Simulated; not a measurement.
SnS: single-point calculation

The run: single-point calculation of SnS (I-4m2, 2 atoms in the cell). Method and program: DFT PBE+D3(BJ), scalar-relativistic, plane waves, PAW, no spin polarisation.

The structure derives from a Materials Project entry. It belongs to a series of runs on one base structure; here: strain +0.0150 x Voigt [1, 1, 0, 0, 0, 0], atoms carried along. Figures and captions count atoms from 1; the log counts them from 0 in places.

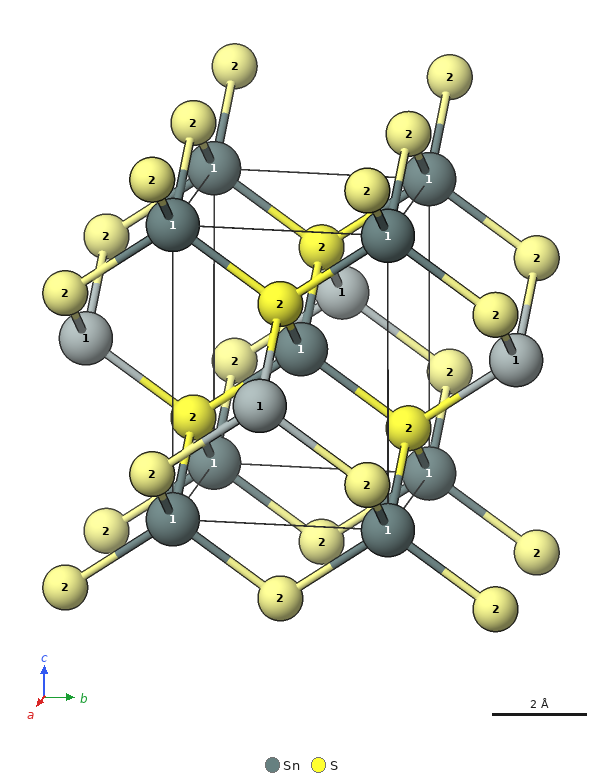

*The structure (ball-and-stick view of the cell 2 times as large as that of the calculation, set on its symmetry axes, seen slightly off an axis; neighbours outside the cell are drawn fainter; atoms are numbered from 1 in the order of the input).*

Near neighbours in the crystal (not all of them lie inside the picture): Sn has 4 S at 2.85 Å; S has 4 Sn at 2.85 Å.

## Input
```yaml
crystal:
  lattice:
    - [0.0, 3.3023767753, 3.2535731776]
    - [3.3023767753, 0.0, 3.2535731776]
    - [3.3023767753, 3.3023767753, 0.0]
  atoms:
    - { symbol: Sn, position: [0.0, 0.0, 0.0] }
    - { symbol: S, position: [0.75, 0.75, 0.75] }
basis:
  ecutwfc: 420
kpoints:
  mp_grid: { grid: [10, 10, 10] }
hamiltonian:
  xc: pbe
  dispersion: d3bj
scf:
  occupations: { method: gaussian, width: 0.03 }
output:
  forces: true
  stress: true
  eigenvalues: true
  write_density: true
  write_potential: true
  elf: true
  volumetric_format: npy
```

Command:
```bash
dft run input.yaml --threads 1 --pin off --max-ram 2560MiB --backend cpu --events-out ev --progress --plain --runs-dir out
```

## What the program printed
```
Engine: dft, x86_64-unknown-linux-gnu
Pseudopotentials: kind: paw
Pseudopotential: Sn, paw, valence charge 14, recommended cutoff 420 eV (normal), Sn.paw
Pseudopotential: S, paw, valence charge 6, recommended cutoff 420 eV (normal), S.paw
Functional definition: PBE
  parameter kappa = 0.804
  parameter beta = 0.06672455060314922
  exchange = pbe_x(kappa = kappa, mu = beta*pi^2/3)
  correlation = pbe_c(beta = beta)
Crystal: 2 atoms, lattice volume = 70.965 Å³
Basis set: ecut = 420 eV, 1395 PW (Γ), exchange–correlation on 64×64×64 points (8 copies of the dense FFT grid, shifted against one another)
Bands: 14, of which v1, the nominal top of the filled ones, is band 10 counted from 1 (9 counted from 0)
Symmetry: 8 space group operations
Space group: I-4m2 (ITA 119), of the structure as read, at distance tolerance 4.1e-5 Å
k-points: 102 of 1000 (time reversal used)
Non-local potential: Sn, projectors of the file, l = 0: 2, l = 1: 2, l = 2: 2, l = 3: 2
Non-local potential: S, projectors of the file, l = 0: 2, l = 1: 2, l = 2: 2
PAW form: soft (Blöchl's): semilocal exchange-correlation on the pseudo side does not see the compensation charge
PAW one-centre angular grid: Sn, 590 points (default); XC on 64 Gauss nodes
PAW one-centre angular grid: S, 110 points (default); XC on 64 Gauss nodes
Initial density: superposition of atomic densities (neutral atoms: chi_scale 0, normalization atom), corrected by the library's trained network
Initial wavefunctions: pseudopotential atomic-orbital guess
Functional: x = pbe(κ = 0.804, μ = 0.2195149727645171), c = pbe(β = 0.06672455060314922)
SCF iter   1: F=—  HF=-6927.112976 eV  |F-HF|=—  |Δ(HF+E_count)|=         —  Δρ=2.81e-3  dr2=1.44e-2  ethr=1.77e-3  ⟨swp⟩=6.4  Hψ=8876  notcnv=0
preconditioner: auto → none  [insulator: Δε(μ)=0.280 eV  Ē_g=8.751 eV  σ=0.030 eV  W_gap=1.00  n_scr=14 (ndim 8)  ℏωp=13.9 eV  f_vac=0.107  D(μ)=0.00/eV (n_scr^D=0)  ε∞_Penn≈3.5]
SCF iter   2: F=—  HF=-6927.111118 eV  |F-HF|=—  |Δ(HF+E_count)|=   1.86e-3  Δρ=1.86e-3  dr2=4.07e-3  ethr=7.20e-5  ⟨swp⟩=2.3  Hψ=3196  notcnv=0
SCF iter   3: F=—  HF=-6927.110455 eV  |F-HF|=—  |Δ(HF+E_count)|=   6.64e-4  Δρ=5.67e-4  dr2=3.67e-4  ethr=2.03e-5  ⟨swp⟩=2.0  Hψ=1863  notcnv=0
SCF iter   4: F=—  HF=-6927.110970 eV  |F-HF|=—  |Δ(HF+E_count)|=   5.16e-4  Δρ=2.51e-4  dr2=3.63e-5  ethr=1.84e-6  ⟨swp⟩=3.0  Hψ=2849  notcnv=0
SCF iter   5: F=—  HF=-6927.110944 eV  |F-HF|=—  |Δ(HF+E_count)|=   2.67e-5  Δρ=8.80e-5  dr2=3.07e-6  ethr=1.82e-7  ⟨swp⟩=2.0  Hψ=2413  notcnv=0
SCF iter   6: F=—  HF=-6927.110945 eV  |F-HF|=—  |Δ(HF+E_count)|=   1.34e-6  Δρ=6.91e-5  dr2=2.03e-6  ethr=1.54e-8  ⟨swp⟩=2.0  Hψ=2448  notcnv=0
SCF iter   7: F=—  HF=-6927.110944 eV  |F-HF|=—  |Δ(HF+E_count)|=   8.12e-7  Δρ=3.14e-5  dr2=4.23e-7  ethr=1.01e-8  ⟨swp⟩=2.0  Hψ=1934  notcnv=0
SCF iter   8: F=-6927.110944 eV  HF=-6927.110944 eV  |F-HF|=1.47e-8  |Δ(HF+E_count)|=   2.03e-7  Δρ=6.55e-6  dr2=1.71e-8  ethr=5.00e-10  ⟨swp⟩=8.9  Hψ=8669  notcnv=0
SCF 1 converged in 8 iterations: F = -6927.110944 eV  dr2 = 1.71e-8
  greatest PAW one-centre occupation: 0.992 electrons in one spin orbital (limit 2), on the Sn atom at site 0 (counted from 0), in its partial waves of l = 2
```

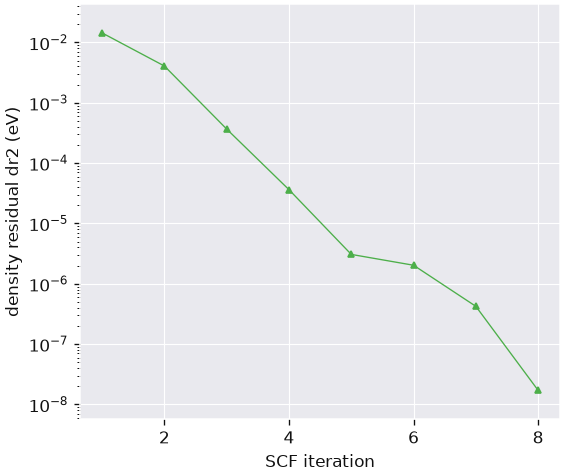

*Convergence of the self-consistent field: density residual dr2 against the SCF iteration.*

The residual falls at every step.

```
SCF converged after 8 iterations
Free energy (F): -6927.110944 eV
Harris-Foulkes:  -6927.110944 eV  (|F-HF|=1.47e-8)
Internal energy: -6927.110944 eV  (E = F + TS)
E sigma→0 (E₀):  -6927.110944 eV
Fermi energy:    4.719693 eV
--- Per-component energies (eV) ---
  E_band       = -176.882216
  E_kinetic    = 289.129788
  E_local      = -1447.674035  (includes V_loc(G=0)·N_el)
  E_nonlocal   = -4.448424
  E_hartree    = 760.458869
  E_xc         = -479.397391
  E_vxc        = -182.354844  (∫ρ·V_xc dr)
  E_paw        = -4731.774943  (= ΣΔE_a)
  E_vpaw       = -352.455623  (= ΣTr[D̂ρ^β])
  E_aug_tail   = 0.000001  (compensation charges beyond the density's cutoff)
  E_ewald      = -1312.918949
  E_disp       = -0.485861  (pairwise vdW)
  E_smearing   = -0.000000  (= −TS)
  E_closure    = 0.000000  (closes the sum)
  Σ components = -6927.110944   (vs F -6927.110944, Δ=0.00e0)
--- Forces (eV/Å), atoms counted from 1 ---
  atom   1  Sn     0.00000000    -0.00000000    -0.00000000
  atom   2  S     -0.00000000     0.00000000    -0.00000000
  max |Σ_I F_I| component: 2.22e-16 eV/Å
--- Stress (GPa, compression-positive) ---
       -1.456430       0.000000       0.000000
        0.000000      -1.456430       0.000000
        0.000000       0.000000      -1.434257
  P = ⅓ Tr σ = -1.4490 GPa (-14.490 kbar)
--- Band table (eV; the first three rows and the last of 102) ---
  k-point 0: bands = ["-17.0354", "-17.0354", "-17.0333", "-17.0250", "-17.0232", "-8.2237", "-0.4001", "2.3057", "2.3057", "2.3557", "6.4276", "6.4670", "6.4670", "10.0582"]
  k-point 1: bands = ["-17.0355", "-17.0350", "-17.0331", "-17.0250", "-17.0231", "-8.1812", "-0.6442", "2.2517", "2.2855", "2.4601", "6.3926", "6.5426", "6.5606", "10.4607"]
  k-point 2: bands = ["-17.0360", "-17.0341", "-17.0325", "-17.0248", "-17.0229", "-8.0641", "-1.1872", "2.1208", "2.1632", "2.6532", "6.4731", "6.7697", "6.7768", "11.2094"]
  k-point 101: bands = ["-17.0424", "-17.0275", "-17.0273", "-17.0273", "-17.0201", "-7.5130", "-2.5819", "1.1739", "1.1739", "4.0329", "4.8378", "9.0342", "9.0342", "10.2362"]
```

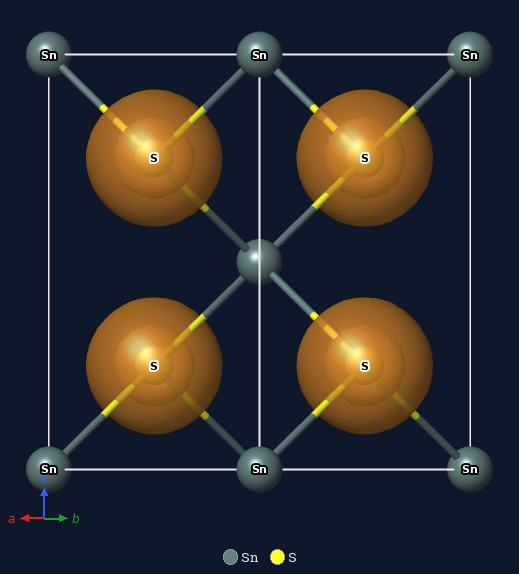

*Isosurface of the electron localisation function at 0.8 (orange), seen along [110]. Only the valence region is drawn (cores and ρ < 0.01 e/Å³ removed). Sticks mark near contacts. The outline is the cell set on symmetry axes.*

Values along the shortest contacts: Sn–S (2.85 Å): the ELF peaks at about 0.85 in the valence shell of S, 0.8 Å from its nucleus, and drops to about 0.30 between the two atoms. The fields are those of the smooth PAW valence density.

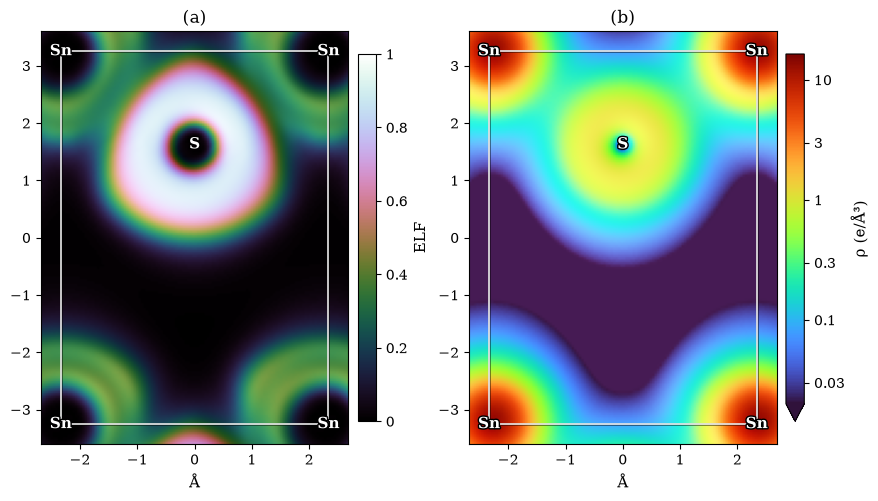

*(a) electron localisation function; (b) valence electron density on the (100) plane of the conventional cell.*

Atoms in the plane: Sn and S. Sn–S (2.85 Å): ρ at the midpoint is about 0.27 e/Å³; the ELF peaks at about 0.85 in the valence shell of S, 0.8 Å from its nucleus, and drops to about 0.30 between the two atoms. Away from the nuclei the density in this plane falls to 0.005 e/Å³ at its lowest.

## Key numbers

```csv
quantity,value
outcome,converged
space group (tolerance 0.01 Å),I-4m2 (119)
electrons treated,20
free energy,−6927.1109 eV
Fermi energy,4.720 eV
gap on the k-point mesh,0.24 eV
pressure,−1.45 GPa
largest force (length of the vector),under 0.001 eV/Å
hardware,"1 thread of Intel Xeon @ 2.50GHz (Skylake/Cascade Lake), 32 GiB of memory available, shared host"
wall time,13 s
peak memory,0.48 GiB
```
